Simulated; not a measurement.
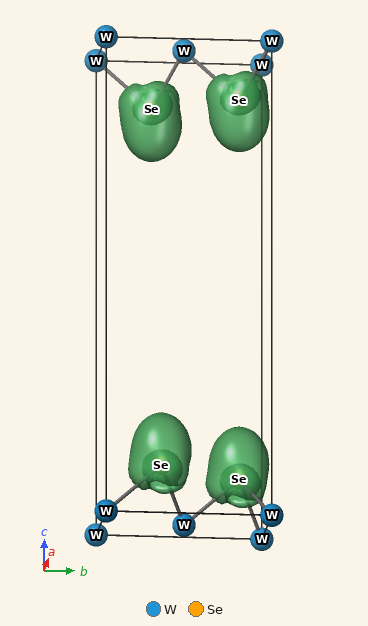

WSe2. Isosurface of the ELF at 0.7 (green), seen at an oblique angle. Core shells and regions of very low density are left out. Sticks mark near contacts.

Space group C2; a cell that goes back to a database of computed crystals (as listed there, or changed since), not necessarily the ambient phase; not relaxed (largest force 0.4 eV/Å); PAW files of the earlier set (soft_1).

These are results of DFT PBEsol, scalar-relativistic, plane waves, PAW, not measurements.

```cif
data_structure
_symmetry_space_group_name_H-M 'P 1'
_symmetry_Int_Tables_number 1
_cell_length_a 3.2702
_cell_length_b 5.6642
_cell_length_c 16.6611
_cell_angle_alpha 90.000
_cell_angle_beta 90.000
_cell_angle_gamma 90.000
_cell_volume 308.62
loop_
_atom_site_label
_atom_site_type_symbol
_atom_site_fract_x
_atom_site_fract_y
_atom_site_fract_z
_atom_site_occupancy
W1 W 0.00000 0.00000 0.00000 1
W2 W 0.50000 0.50000 0.00000 1
Se1 Se 0.98664 0.33333 0.10040 1
Se2 Se 0.48664 0.83333 0.10040 1
Se3 Se 0.01336 0.33333 0.89960 1
Se4 Se 0.51336 0.83333 0.89960 1
```

Q: Identify the bonds, lone pairs and shells in this picture.

A: At this value the surface marks out four regions wrapped around Se (the valence shell of each), counted in one cell of 6 atoms. Regions shared between cells count once.

Values along some short contacts:
W–Se (2.49 Å): the ELF is about 0.55 at the midpoint. W–Se (2.55 Å): the ELF is about 0.50 at the midpoint.

Q: Metal or insulator at this level of theory?

A: It is gapped, with a Kohn–Sham gap of 1.7 eV on the k-point mesh (the band edges may lie off the mesh, which would make the gap smaller).

The PBEsol single point behind this (3 atoms in its input) needed 53 s on one thread of Arm Neoverse N1, with a peak memory of 0.45 GiB. Launch command: `dft run input.yaml --threads 1 --pin off --max-ram 2048MiB --backend cpu --events-out ev --progress --plain --runs-dir out`. The host was shared, and the program was a development build.
